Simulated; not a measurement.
# GaSb: what the fields show

```cif
data_structure
_symmetry_space_group_name_H-M 'P 1'
_symmetry_Int_Tables_number 1
_cell_length_a 5.4422
_cell_length_b 5.4422
_cell_length_c 3.2667
_cell_angle_alpha 90.000
_cell_angle_beta 90.000
_cell_angle_gamma 90.000
_cell_volume 96.75
loop_
_atom_site_label
_atom_site_type_symbol
_atom_site_fract_x
_atom_site_fract_y
_atom_site_fract_z
_atom_site_occupancy
Ga1 Ga 0.00000 0.50000 0.25000 1
Ga2 Ga 0.50000 0.00000 0.75000 1
Sb1 Sb 0.50000 0.50000 0.50000 1
Sb2 Sb 0.00000 0.00000 0.00000 1
```

Space group I-4m2; a cell that goes back to a database of computed crystals (as listed there, or changed since), not necessarily the ambient phase.

These are results of DFT PBE, scalar-relativistic, plane waves, PAW, not measurements.

Core electrons are frozen (PAW), and the valence fields are smoothed inside the atomic spheres.

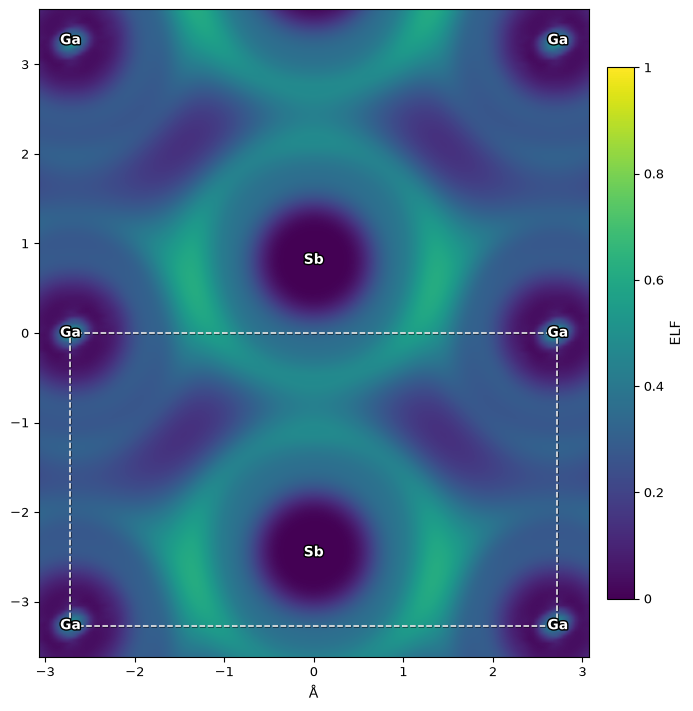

Figure 1. ELF on the (010) plane of the conventional cell.

Q: Interpret the plot.

A:
- Atoms in the plane: Ga and Sb.
- Ga–Sb (2.84 Å): the ELF peaks at about 0.60 between the atoms.
- The features right at Ga lie inside the PAW spheres, where the map follows smoothed inner orbitals and isn't to be read closely.

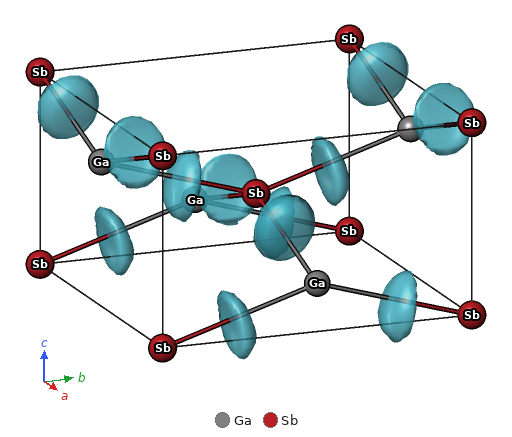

Figure 2. Isosurface of the electron localisation function at 0.55 (cyan), seen slightly off an axis. Only the valence region is drawn (cores and ρ < 0.01 e/Å³ removed). Sticks mark near contacts.

Q: Describe the localisation domains.

A: At this value the surface marks out eight regions between bonded Ga–Sb atoms, counted in one cell of 4 atoms. Regions shared between cells count once.

Q: Metal or insulator at this level of theory?

A: It is gapless in this calculation (a metal or semimetal).

The PBE single point behind this (2 atoms in its input) took 56 s on one thread of Intel Xeon 6975P-C (Granite Rapids), with a peak memory of 1.2 GiB. Launch command: `dft run input.yaml --threads 1 --pin off --max-ram 2560MiB --backend cpu --events-out ev --progress --plain --runs-dir out`. The host was shared, and the program was a development build.
